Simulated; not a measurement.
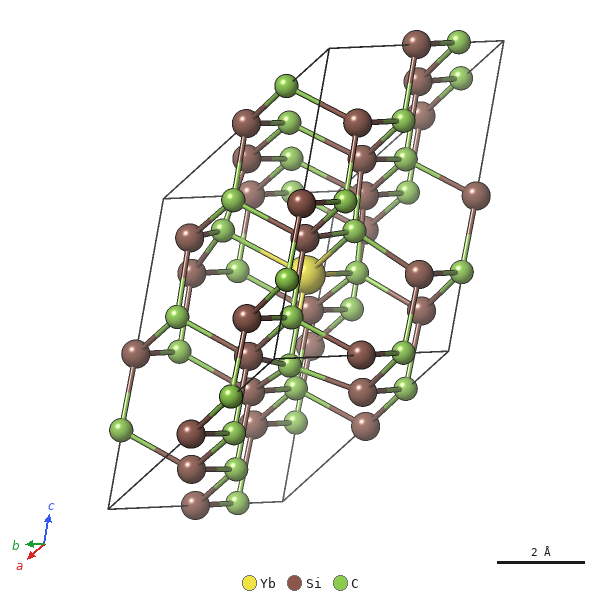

Structure drawing (ball-and-stick), viewed from a general direction. The edges of the supercell are marked. The host is SiC, in a cell of 32 sites, and the cell carries a charge of -2.

Q: What imperfection does the supercell contain?

A: Ytterbium on a silicon site (a substitutional impurity). It is bonded to four C in a tetrahedral arrangement at about 2.2 Å.

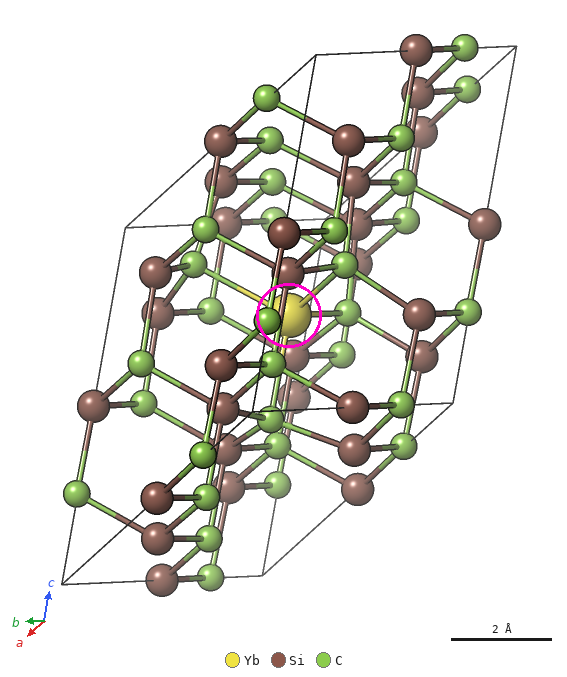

The same cell with a ring at the defect's site.

The atoms were relaxed in the host's cell with DFT PBE+U, scalar-relativistic, plane waves, PAW.

The PBE+U relaxation behind this (32 atoms in its input) took 17 s of wall time on 8 threads of Arm Neoverse V2, with a peak memory of 1 GiB. The machine was shared, and the program was a development build.
